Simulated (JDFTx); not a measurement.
## RbCl: 7 runs along one coordinate

System: RbCl (2 atoms in the cell).
Method: Kohn-Sham DFT of a periodic cell, PBE, PseudoDojo-SR-PBE-0.5-standard, no spin polarisation (JDFTx 1.7.0 (patched build)).

The 7 runs differ only in the geometry, by an even scaling of the cell at fixed fractional positions. The structure derives from a Materials Project entry.

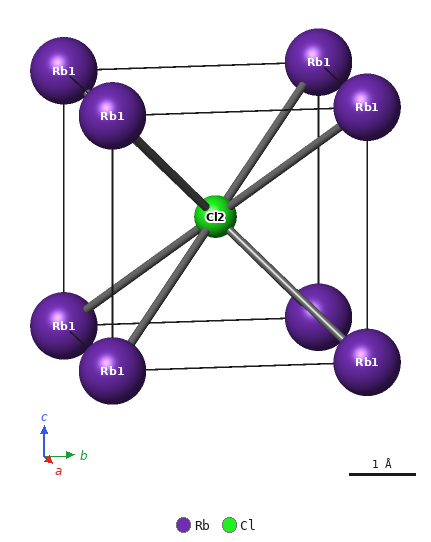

Figure 1. The structure of run 4 (ball-and-stick view of the cell of the calculation, seen slightly off an axis; atoms are numbered from 1 in the order of the input).

**Input of run 4**
```
lattice \
    7.4379062985     0.0000000000     0.0000000000 \
    0.0000000000     7.4379062985     0.0000000000 \
    0.0000000000     0.0000000000     7.4379062985
coords-type Lattice
ion Rb     0.0000000000     0.0000000000     0.0000000000 1
ion Cl     0.5000000000     0.5000000000     0.5000000000 1

ion-species pseudo/Rb.upf
ion-species pseudo/Cl.upf
elec-cutoff 29
elec-ex-corr gga-PBE
kpoint-folding 7 7 7
elec-smearing Fermi 0.0018374661
elec-n-bands 14
electronic-SCF nIterations 100 energyDiffThreshold 1e-08
electronic-minimize nIterations 30 energyDiffThreshold 1e-7
forces-output-coords Cartesian

dump-name run.$VAR
dump End Ecomponents EigStats BandEigs Kpoints Forces Stress
```

Command:
```bash
jdftx -c 1 -i RbCl.in -o RbCl.out
```

Lattice vectors (Å) and fractional positions of run 4:
```
   3.935971    0.000000    0.000000
   0.000000    3.935971    0.000000
   0.000000    0.000000    3.935971
Rb  0.000000  0.000000  0.000000
Cl  0.500000  0.500000  0.500000
```

Run 5 differs from it as follows:
```diff
-    7.4379062985     0.0000000000     0.0000000000 \
-    0.0000000000     7.4379062985     0.0000000000 \
-    0.0000000000     0.0000000000     7.4379062985
+    7.4871653916     0.0000000000     0.0000000000 \
+    0.0000000000     7.4871653916     0.0000000000 \
+    0.0000000000     0.0000000000     7.4871653916
```

**Results, with one run withheld**

| run | volume per atom (Å³) | free energy per atom, from the lowest run given (meV) | pressure (GPa) | gap on the mesh (eV) |
| --- | --- | --- | --- | --- |
| 1 | 28.658 | 22.49 | 2.39 | 5.29 |
| 2 | 29.268 | 14.41 | 1.83 | 5.18 |
| 3 | 29.878 | 8.33 | 1.34 | 5.08 |
| 4 | 30.488 | 4.01 | 0.90 | 4.99 |
| 5 | 31.098 | ? | ? | ? |
| 6 | 31.707 | 0.02 | 0.15 | 4.82 |
| 7 | 32.317 | 0.00 | −0.17 | 4.74 |

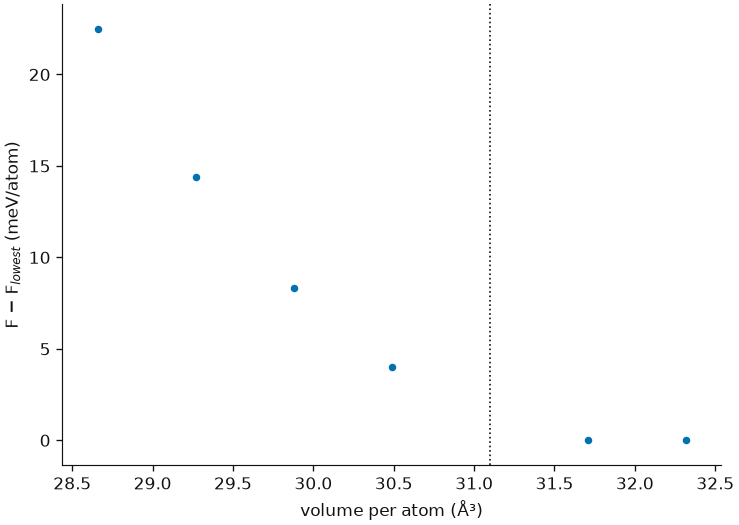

Figure 2. Free energy per atom of the runs given; the dotted line marks run 5.

Estimate the energy of run 5 from the others.

A cubic polynomial in V^(−2/3) (the Birch–Murnaghan form), fitted to the 6 runs given, misses them by at most 0.01 meV per atom. With x = V^(−2/3) − 0.10280 Å⁻², it reads F = 4.9112 + 2810.9 x + 3.9631e+05 x² + 1.5054e+06 x³ (meV per atom). At run 5 it gives 1.30 meV per atom, and the run itself gives 1.30. The slope of the fit gives a pressure −dF/dV of 0.52 GPa there, and the run prints 0.50 GPa. The fit has its minimum at 32.016 Å³ per atom, where V d²F/dV² gives 16.6 GPa: the bulk modulus at this level, since symmetry fixes the shape and the positions. The gap on the mesh goes, without turning, from 5.29 eV in run 1 to 4.74 eV in run 7; run 5 has 4.90 eV. These are gaps of this functional on this mesh, which can miss the band edges; they aren't the measured gap.

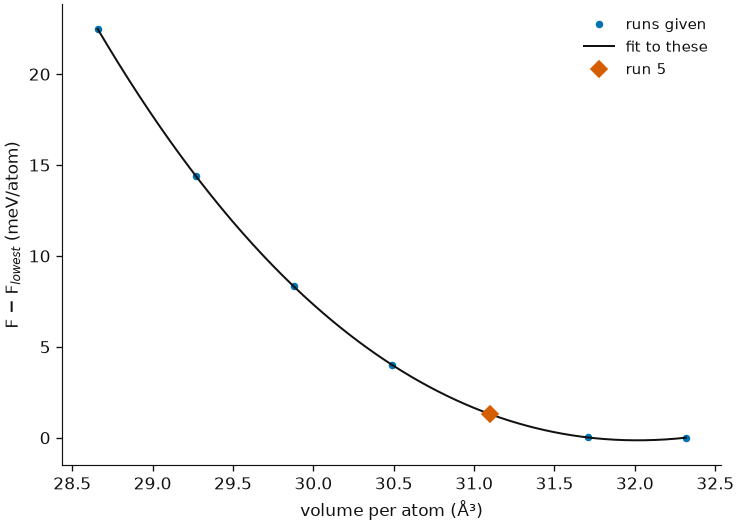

Figure 3. The fit and the withheld run.

**Some lines of the output (run 5)**
```
[...]
unit cell volume = 419.713
     Etot =      -39.4675166132092130
        F =      -39.4675166132092130
	HOMO-LUMO gap: +0.180140
	Optical gap  : +0.182890 at state 0 ( [ +0.000000 +0.000000 +0.000000 ] spin 0 )
```

Notes on the run: WARNING: large normalization error in atomic orbital 2s (integral: 0.975321). Points of doubt noted for this run: empty levels loose.

Timing: 7 timed runs behind this (PBE equation of state; inputs of 2 atoms) took 26 to 35 s of wall time each (median 33 s), on one thread of Arm Neoverse V1. The hosts were shared with other jobs, which can slow a run.
